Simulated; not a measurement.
Consider SiO$_{2}$.

Input file:

```
crystal:
  lattice:
    - [-4.8916189065, 4.2678754806, 2.5450833303]
    - [4.8916189065, -4.2678754806, 2.5450833303]
    - [4.8916189065, 4.2678754806, -2.5450833303]
  atoms:
    - { symbol: Si, position: [0.8490421027, 0.408189289, 0.2579490811] }
    - { symbol: Si, position: [0.150240208, 0.5910930216, 0.7420509189] }
    - { symbol: Si, position: [0.8490421027, 0.0910930216, 0.9408528137] }
    - { symbol: Si, position: [0.150240208, 0.908189289, 0.0591471863] }
    - { symbol: O, position: [0.5036141575, 0.2324549773, 0.1563636713] }
    - { symbol: O, position: [0.0760913059, 0.3472504862, 0.8436363287] }
    - { symbol: O, position: [0.5036141575, 0.8472504862, 0.7711591802] }
    - { symbol: O, position: [0.0760913059, 0.7324549773, 0.2288408198] }
    - { symbol: O, position: [0.8750938743, 0.2270459524, 0.148047922] }
    - { symbol: O, position: [0.0789980304, 0.7270459524, 0.851952078] }
    - { symbol: O, position: [0.9385462735, 0.4385462735, 0.5] }
    - { symbol: O, position: [0.9385462735, 0.9385462735, 0.0] }
basis:
  ecutwfc: 420
kpoints:
  mp_grid: { grid: [6, 6, 6] }
hamiltonian:
  xc: lda
scf:
  occupations: { method: gaussian, width: 0.05 }
output:
  forces: true
  stress: true
  eigenvalues: true
  write_density: true
  write_potential: true
  elf: true
  volumetric_format: npy
```

Command:

```sh
dft run input.yaml --threads 2 --pin off --max-ram 5120MiB --backend cpu --events-out ev --progress --plain --runs-dir out
```

Below, planes, directions and counts refer to the conventional cell (a = 9.78 Å, b = 8.54 Å, c = 5.09 Å, α = 90.00°, β = 90.00°, γ = 90.00°).

Space group Ima2.

All numbers below come from an electronic-structure code, DFT LDA, scalar-relativistic, plane waves, PAW.

**Predict the valence pseudo-density and electron localisation function between the atoms.**

Si–O (1.61 Å): the density is about 1.3 e/Å³ at the midpoint; the ELF peaks at about 0.85 between the atoms, as expected for a short, strongly polar bond.

**Metal or insulator at this level of theory?**

It is gapped, with a Kohn–Sham gap of 5.7 eV on the k-point mesh (the band edges may lie off the mesh, which would make the gap smaller).

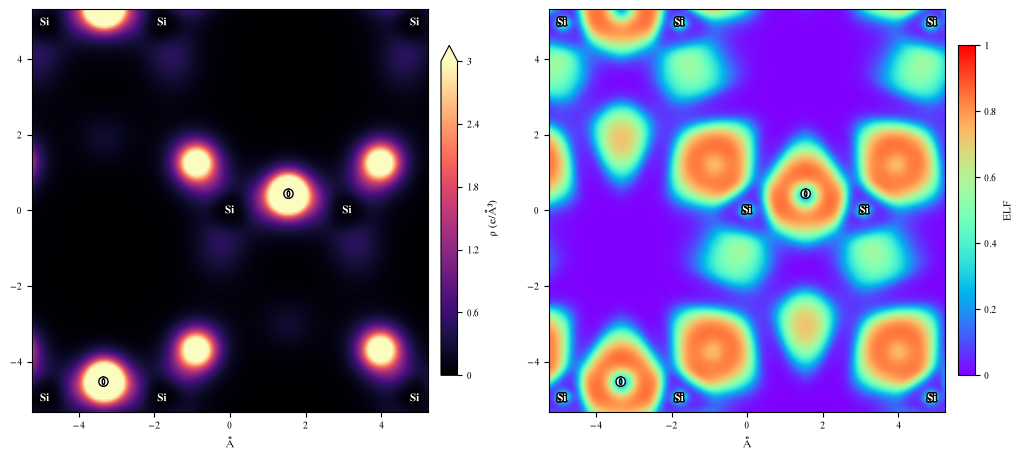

Computed valence pseudo-density and electron localisation function on the (011̄) plane of the conventional cell, in this order. Atoms just off the plane (O, 0.4 Å away) can leave unmarked features too.

Core electrons are frozen (PAW), and the valence fields are smoothed inside the atomic spheres.

Run time: the LDA single point behind this (12 atoms in its input) took 26 s on 2 threads of Arm Neoverse V1, with a peak memory of 0.6 GiB. The host was shared with other jobs. The program was a development build.
